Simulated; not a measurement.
System: AlGaN2, space group P-4m2 (No. 115), 4 atoms in the cell.

```yaml
crystal:
  lattice:
    - [3.16827, 0.00000, 0.00000]
    - [0.00000, 3.16827, 0.00000]
    - [0.00000, 0.00000, 4.46314]
  atoms:
    - { symbol: Al, position: [0.50000, 0.50000, 0.50000] }
    - { symbol: Ga, position: [0.00000, 0.00000, 0.00000] }
    - { symbol: N, position: [0.50000, 0.00000, 0.73827] }
    - { symbol: N, position: [0.00000, 0.50000, 0.26173] }
```

DFT PBE, scalar-relativistic, plane waves, PAW, no spin polarisation, 8×8×6 k mesh, 420 eV cutoff.

What does rigid-band transport give for the Seebeck coefficient?

At 300 K and 10¹⁹ cm⁻³ the Seebeck coefficient is 425 μV/K for holes and −135 μV/K for electrons; the larger size for holes shows the larger density-of-states mass of the valence band. At 300 K it goes from 622 to 106 μV/K for holes and from −312 to −22 μV/K for electrons between 10¹⁸ cm⁻³ and 10²¹ cm⁻³, so its size falls as carriers are added. At 10¹⁹ cm⁻³ the hole value goes from 425 to 614 μV/K on heating to 900 K. The largest power factor over τ is for p type at 10²¹ cm⁻³ and 900 K, about 11 × 10¹¹ W m⁻¹ K⁻² s⁻¹.

The bands are interpolated from a finite k mesh, so the values are approximate.

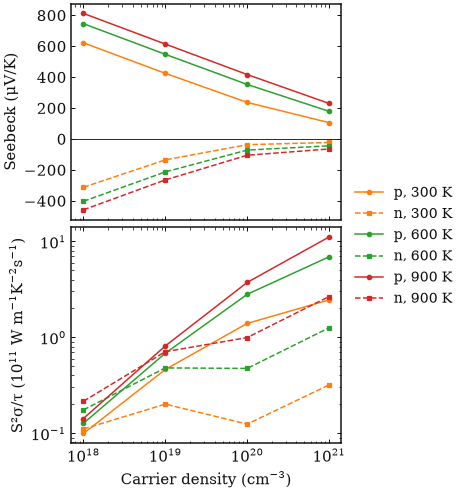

Seebeck coefficient and power factor over the relaxation time against doping (rigid bands, constant relaxation time, mean of three directions).

The PBE single point behind this (4 atoms in its input) took 90 s (wall time) on one thread of Intel Xeon Platinum 8375C (Ice Lake), with a peak memory of 0.7 GiB. Launch command: `dft run input.yaml --threads 1 --pin off --max-ram 3072MiB --backend cpu --events-out ev --progress --plain --runs-dir out`. The host was shared with other jobs. The program was a development build.
